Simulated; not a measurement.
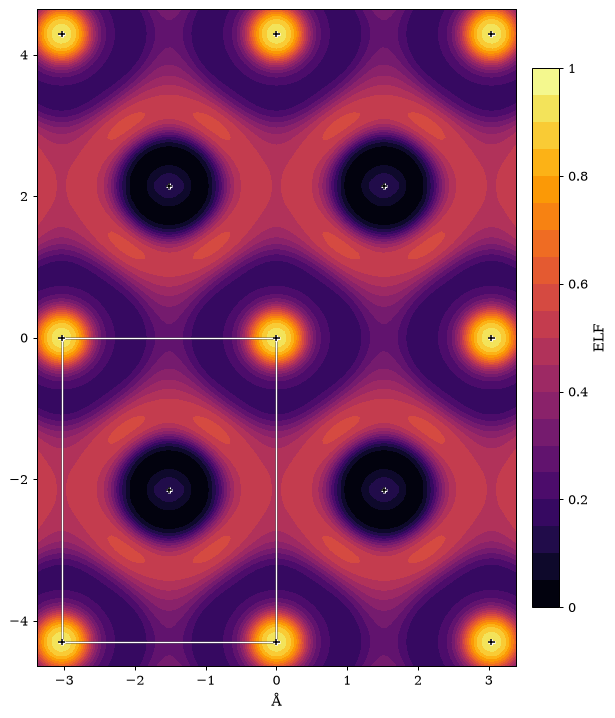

The ELF on a plane through atoms (crosses mark nuclei in the plane).

These are results of Kohn-Sham DFT of a periodic cell, r2SCAN, built-in PAW, not measurements.

Candidates:
A. AlCu, a = 3.04 Å, b = 3.04 Å, c = 3.04 Å, α = 90.00°, β = 90.00°, γ = 90.00°. Space group Pm-3m; a cell that goes back to a database of computed crystals (as listed there, or changed since), not necessarily the ambient phase; computed pressure about −9 GPa in this cell.
B. SnSe, a = 6.14 Å, b = 6.14 Å, c = 6.14 Å, α = 90.00°, β = 90.00°, γ = 90.00°. Space group Fm-3m; computed pressure about −3 GPa in this cell.

Which system is this?

Answer. Candidate A: AlCu on the (011̄) plane of the conventional cell, which holds Cu and Al. Al–Cu (2.63 Å): the ELF is about 0.45 at the midpoint.

Of two timed runs behind this (r2SCAN single point; inputs of 2 atoms), the shorter took 1.8 s of wall time and the longer 3.4 s, on 2 threads of Arm Neoverse V1 or Arm Neoverse V2. The hosts were shared, and the program was a development build.
